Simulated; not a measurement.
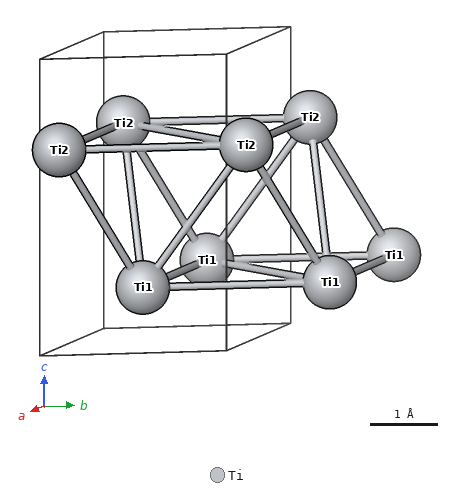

Fig. 1: The structure as given in the input (ball-and-stick view of the cell of the calculation, repeated 2 × 2 × 1, seen slightly off an axis; atoms are numbered from 1 in the order of the input).

**Geometry relaxation, with input and output: Ti**

System: Ti (P6₃/mmc, 2 atoms in the cell).
Method: DFT r2SCAN, scalar-relativistic, plane waves, PAW, no spin polarisation.

The structure derives from an entry of the Crystallography Open Database. It belongs to a series of runs on one base structure; here: volume × 0.94, shape and atoms relaxed. Figures and captions count atoms from 1; the log counts them from 0 in places.

### The program's output
```
Engine: dft, aarch64-unknown-linux-gnu
Pseudopotentials: kind: paw
Pseudopotential: Ti, paw, valence charge 12, recommended cutoff 500 eV (meta_gga), Ti.paw
Functional definition: r2SCAN
  parameter k0 = 0.174
  parameter k1 = 0.065
  parameter a1 = 4.9479
  exchange = r2scan_x(k0 = k0, k1 = k1, a1 = a1)
  correlation = r2scan_c
Crystal: 2 atoms, lattice volume = 32.529 Å³
Basis set: ecut = 500 eV, 833 PW (Γ), exchange–correlation on 96×96×144 points (64 copies of the dense FFT grid, shifted against one another)
Bands: 16, of which v1, the nominal top of the filled ones, is band 12 counted from 1 (11 counted from 0)
Symmetry: 24 space group operations
Space group: P63/mmc (ITA 194), of the structure as read, at distance tolerance 3.2e-5 Å
k-points: 222 of 3240
Non-local potential: Ti, projectors of the file, l = 0: 3, l = 1: 2, l = 2: 3, l = 3: 1
PAW form: soft (Blöchl's): semilocal exchange-correlation on the pseudo side does not see the compensation charge
PAW frozen core: Ti, regenerated for the run's functional (the file was generated under x = pbe(κ = 0.804, μ = 0.2195149727645171), c = pbe(β = 0.06672455060314922))
PAW one-centre angular grid: Ti, 590 points (default); XC on 160 Gauss nodes
Initial density: superposition of atomic densities (neutral atoms: chi_scale 0, normalization atom), corrected by the library's trained network
Initial wavefunctions: pseudopotential atomic-orbital guess
Functional: x = r2scan, c = r2scan; τ floored in thin density (d = 2e-4 eV/Å³)
SCF iter   1: F=—  HF=-5008.628917 eV  |F-HF|=—  |Δ(HF+E_count)|=         —  Δρ=1.63e-2  dr2=7.36e-2  dr2_τ=1.98e-2  ethr=1.77e-3  ⟨swp⟩=3.5  Hψ=14858  notcnv=0
preconditioner: auto → none  [metal: Δε(μ)=0.023 eV  Ē_g=3.307 eV  σ=0.100 eV  W_gap=0.13  n_scr=8 (ndim 8)  ℏωp=18.4 eV  f_vac=0.000  D(μ)=1.49/eV (n_scr^D=22)  sad-step TF]
SCF iter   2: F=—  HF=-5008.692884 eV  |F-HF|=—  |Δ(HF+E_count)|=   6.40e-2  Δρ=6.28e-3  dr2=1.03e-2  dr2_τ=7.03e-4  ethr=3.07e-4  ⟨swp⟩=2.2  Hψ=7896  notcnv=0  defer=11
SCF iter   3: F=—  HF=-5008.693498 eV  |F-HF|=—  |Δ(HF+E_count)|=   6.15e-4  Δρ=1.64e-3  dr2=3.36e-4  dr2_τ=9.79e-5  ethr=4.28e-5  ⟨swp⟩=3.0  Hψ=6955  notcnv=0  defer=11
SCF iter   4: F=—  HF=-5008.694047 eV  |F-HF|=—  |Δ(HF+E_count)|=   5.49e-4  Δρ=3.64e-4  dr2=1.55e-5  dr2_τ=1.98e-6  ethr=1.40e-6  ⟨swp⟩=2.0  Hψ=5638  notcnv=0  defer=11
SCF iter   5: F=—  HF=-5008.694077 eV  |F-HF|=—  |Δ(HF+E_count)|=   2.95e-5  Δρ=2.35e-5  dr2=7.69e-8  dr2_τ=9.06e-9  ethr=6.48e-8  ⟨swp⟩=2.0  Hψ=5766  notcnv=0  defer=11
SCF iter   6: F=-5008.694077 eV  HF=-5008.694077 eV  |F-HF|=4.55e-12  |Δ(HF+E_count)|=   7.23e-8  Δρ=4.27e-6  dr2=3.34e-9  dr2_τ=2.49e-10  ethr=3.21e-10  ⟨swp⟩=2.2  Hψ=13591  notcnv=0
the search or the solves at the SCF's close seem to have found levels that the self-consistency loop had missed (the run counts 1). By its estimate they hold under 1e-12 electrons; where the run keeps them, the occupations were computed again with them
SCF 1 converged in 6 iterations: F = -5008.694077 eV  dr2 = 3.34e-9
  greatest PAW one-centre occupation: 1.000 electrons in one spin orbital (limit 2), on the Ti atom at site 1 (counted from 0), in its partial waves of l = 1
relax step   1: F+E_penalty+E_count = -5008.69407699 eV  Δ(F+E_penalty+E_count) = +0.000e0 eV  max|allowed force component| = 4.626e-16 eV/Å  Δτ_max = 0.0000 Å  P = +8.070 GPa  Ω = 32.529 Å³  fix = [volume]  reactions: volume +8.070 GPa  (6 SCF iters, dr2 threshold 1.00e-7 eV, accepted)
Initial density: handed on by an earlier stage of this run
Initial wavefunctions: pseudopotential atomic-orbital guess (no wavefunctions were taken with the density)
iter 1 solved again at ethr=1.19e-10 eV; its pass at ethr=3.10e-3 eV (dr2=2.86e-8 eV) is discarded
SCF iter   1: F=—  HF=-5008.694077 eV  |F-HF|=—  |Δ(HF+E_count)|=         —  Δρ=4.27e-6  dr2=3.34e-9  dr2_τ=2.50e-10  ethr=1.19e-10  ⟨swp⟩=3.3  Hψ=26137  notcnv=0
preconditioner: auto → none  [metal: Δε(μ)=0.021 eV  Ē_g=3.226 eV  σ=0.100 eV  W_gap=0.12  n_scr=8 (ndim 8)  ℏωp=18.4 eV  f_vac=0.000  D(μ)=1.49/eV (n_scr^D=10)]
SCF iter   2: F=—  HF=-5008.694077 eV  |F-HF|=—  |Δ(HF+E_count)|=  7.46e-10  Δρ=1.31e-6  dr2=2.54e-10  dr2_τ=7.96e-11  ethr=1.39e-11  ⟨swp⟩=3.0  Hψ=6352  notcnv=0
SCF iter   3: F=-5008.694077 eV  HF=-5008.694077 eV  |F-HF|=6.82e-11  |Δ(HF+E_count)|=  3.52e-10  Δρ=6.18e-7  dr2=5.56e-11  dr2_τ=1.26e-11  ethr=1.00e-12  ⟨swp⟩=4.0  Hψ=10535  notcnv=0
SCF 2 converged in 3 iterations: F = -5008.694077 eV  dr2 = 5.56e-11
relax step   2: F+E_penalty+E_count = -5008.69407700 eV  Δ(F+E_penalty+E_count) = -1.174e-9 eV  max|allowed force component| = 2.405e-16 eV/Å  Δτ_max = 0.0000 Å  P = +8.070 GPa  Ω = 32.529 Å³  fix = [volume]  reactions: volume +8.070 GPa  stress off target by 9.68e-2 GPa on what of the cell is left free  SCF on the basis re-selected at this cell (its energy is not comparable with the rows above)  (3 SCF iters)
basis re-selected at this cell: Δ(F+E_penalty+E_count) = -1.174e-9 eV, ΔP = +0.000 GPa vs the last step (what re-selecting the basis moved, of the pressure what is left beyond the Pulay correction that the steps carried, after the strain that the cell walked since its last selection, with what the two solves' SCF thresholds leave and, on support functions, any second-order correction that the steps lacked; it is no measure of the basis error at this ecutwfc). This SCF's stress stands 9.68e-2 GPa from its target on what of the cell is left free (relax.cell.stress_tol is 1.00e-1 GPa) and its largest allowed force component is 2.41e-16 eV/Å (relax.f_tol is 1.00e-2 eV/Å): within both
SCF converged after 3 iterations
Free energy (F): -5008.694077 eV
Harris-Foulkes:  -5008.694077 eV  (|F-HF|=6.82e-11)
Internal energy: -5008.686635 eV  (E = F + TS)
E sigma→0 (E₀):  -5008.690356 eV
Entropy (-TS):   -0.007442 eV (-3.721 meV/atom)
Fermi energy:    14.495467 eV
--- Per-component energies (eV) ---
  E_band       = -314.183326
  E_kinetic    = 548.454760
  E_local      = -1547.105722  (includes V_loc(G=0)·N_el)
  E_nonlocal   = 14.845182
  E_hartree    = 639.732301
  E_xc         = -186.808474
  E_vxc        = -267.079500  (∫ρ·V_xc dr)
  E_paw        = -2113.981947  (= ΣΔE_a)
  E_vpaw       = -361.109600  (= ΣTr[D̂ρ^β])
  E_aug_tail   = 0.000160  (compensation charges beyond the density's cutoff)
  E_vtau       = 18.346552  (kinetic-family band-sum trace: ∫τ·v_τ [+ j·A + Jᵃ·Aᵃ] dr)
  E_ewald      = -2363.315980
  E_core_change = -0.506914  (= ΣΔE_core)
  E_smearing   = -0.007442  (= −TS)
  E_closure    = 0.000000  (closes the sum)
  Σ components = -5008.694077   (vs F -5008.694077, Δ=0.00e0)
--- Forces (eV/Å), atoms counted from 1 ---
  atom   1  Ti    -0.00000000    -0.00000000     0.00000000
  atom   2  Ti     0.00000000     0.00000000     0.00000000
  max |Σ_I F_I| component: 1.11e-16 eV/Å
--- Stress (GPa, compression-positive) ---
        8.118874       0.000000       0.000000
        0.000000       8.118874       0.000000
        0.000000       0.000000       7.973691
  P = ⅓ Tr σ = 8.0705 GPa (80.705 kbar)
--- Band table (eV; the first three rows and the last of 222) ---
  k-point 0: bands = ["-44.6536", "-44.4658", "-20.2910", "-19.4797", "-19.4797", "-19.3810", "-19.3541", "-19.3541", "7.7056", "11.4498", "15.2796", "15.3781", "15.3781", "15.5246", "15.9677", "15.9677"]
  k-point 1: bands = ["-44.6491", "-44.4705", "-20.2697", "-19.4767", "-19.4767", "-19.4044", "-19.3572", "-19.3572", "7.8001", "11.4127", "15.1219", "15.3332", "15.3332", "15.4677", "15.9134", "15.9134"]
  k-point 2: bands = ["-44.6359", "-44.4840", "-20.2077", "-19.4719", "-19.4678", "-19.4678", "-19.3661", "-19.3661", "8.0780", "11.2670", "14.7762", "15.2508", "15.2508", "15.3062", "15.7726", "15.7726"]
  k-point 221: bands = ["-44.4503", "-44.4503", "-20.0613", "-20.0613", "-19.8245", "-19.8245", "-19.5051", "-19.5051", "13.0328", "13.0328", "13.3084", "13.3084", "14.1753", "14.1753", "16.4549", "16.4549"]
--- Relaxed structure (1 steps of the walk, 1 accepted, 1 SCFs on fresh bases) ---
  F+E_penalty+E_count = -5008.69407700 eV   max|allowed force component| = 2.405e-16 eV/Å   (the final SCF, on the basis selected at the relaxed cell)
  cell:  # Å, volume = 32.5286 Å³
    - [2.875267716086223, 2.8867480878456752e-11, 0.0]
    - [-1.4376338580681114, 2.490054884797498, 0.0]
    - [0.0, 0.0, 4.5433680345]
  atoms:
    - { symbol: Ti, position: [0.33333333333333326, 0.6666666666666665, 0.24999999999999997] }
    - { symbol: Ti, position: [0.6666666666666665, 0.33333333333333326, 0.7499999999999999] }
```

### Trajectory as extended XYZ (Å, eV, eV/Å), 2 frames, from step=1 to step=2
```
2
Lattice="2.8753 0.0000 0.0000 -1.4376 2.4901 0.0000 0.0000 0.0000 4.5434" Properties=species:S:1:pos:R:3:forces:R:3 step=1 energy=-5008.69408 pressure_GPa=8.07
Ti    0.0000    1.6600    1.1358    0.0000   0.0000   0.0000
Ti    1.4376    0.8300    3.4075    0.0000   0.0000   0.0000
2
Lattice="2.8753 0.0000 0.0000 -1.4376 2.4901 0.0000 0.0000 0.0000 4.5434" Properties=species:S:1:pos:R:3:forces:R:3 step=2 energy=-5008.69408 pressure_GPa=8.07
Ti    0.0000    1.6600    1.1358    0.0000   0.0000   0.0000
Ti    1.4376    0.8300    3.4075    0.0000   0.0000   0.0000
```

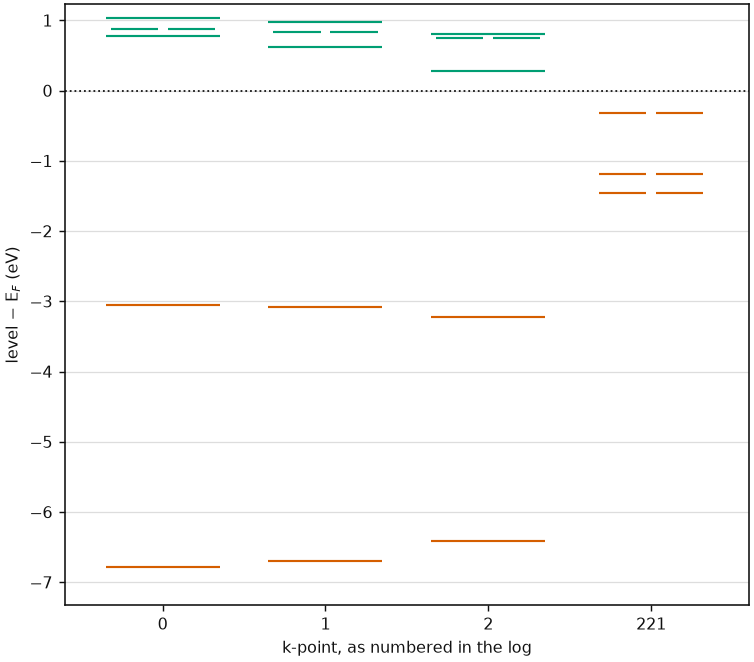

Fig. 2: Kohn–Sham levels near the Fermi level (dotted) at the few k-points that the log prints; levels within 0.02 eV of each other stand side by side. The system is metallic on the full mesh.

The run was set up as follows.

### The input
```yaml
crystal:
  lattice:
    - [2.8752677161, 0.0, 0.0]
    - [-1.4376338581, 2.4900548848, 0.0]
    - [0.0, 0.0, 4.5433680345]
  atoms:
    - { symbol: Ti, position: [0.3333333333, 0.6666666667, 0.25] }
    - { symbol: Ti, position: [0.6666666667, 0.3333333333, 0.75] }
basis:
  ecutwfc: 500
kpoints:
  mp_grid: { grid: [18, 18, 10] }
hamiltonian:
  xc: r2scan
scf:
  occupations: { method: gaussian, width: 0.1 }
output:
  forces: true
  stress: true
  eigenvalues: true
relax:
  adjacent_minimum: "off"
  f_tol: 0.01
  max_steps: 30
  cell: { stress_tol: 0.1, fix: [volume] }
```

Run as:
```bash
dft run input.yaml --threads 1 --pin off --max-ram 2560MiB --backend cpu --events-out ev --progress --plain --runs-dir out
```

### Key numbers

```json
{"quantity": "outcome", "value": "converged"}
{"quantity": "space group (tolerance 0.01 Å)", "value": "P6₃/mmc (194)"}
{"quantity": "electrons treated", "value": "24"}
{"quantity": "free energy", "value": "−5008.6941 eV"}
{"quantity": "Fermi energy", "value": "14.495 eV"}
{"quantity": "gap on the k-point mesh", "value": "none (metallic)"}
{"quantity": "pressure", "value": "8.07 GPa"}
{"quantity": "final volume", "value": "32.53 Å³"}
{"quantity": "largest force (length of the vector) at the end", "value": "under 0.001 eV/Å"}
{"quantity": "final cell", "value": "a = 2.875 Å, b = 2.875 Å, c = 4.543 Å, α = 90.00°, β = 90.00°, γ = 120.00°"}
{"quantity": "hardware", "value": "1 thread of Arm Neoverse V1, 112 GiB of memory available, shared host"}
{"quantity": "wall time", "value": "29 s"}
{"quantity": "peak memory", "value": "0.5 GiB"}
```

The cell is under a pressure of 8.1 GPa at this level, so it is not at its volume of zero pressure.
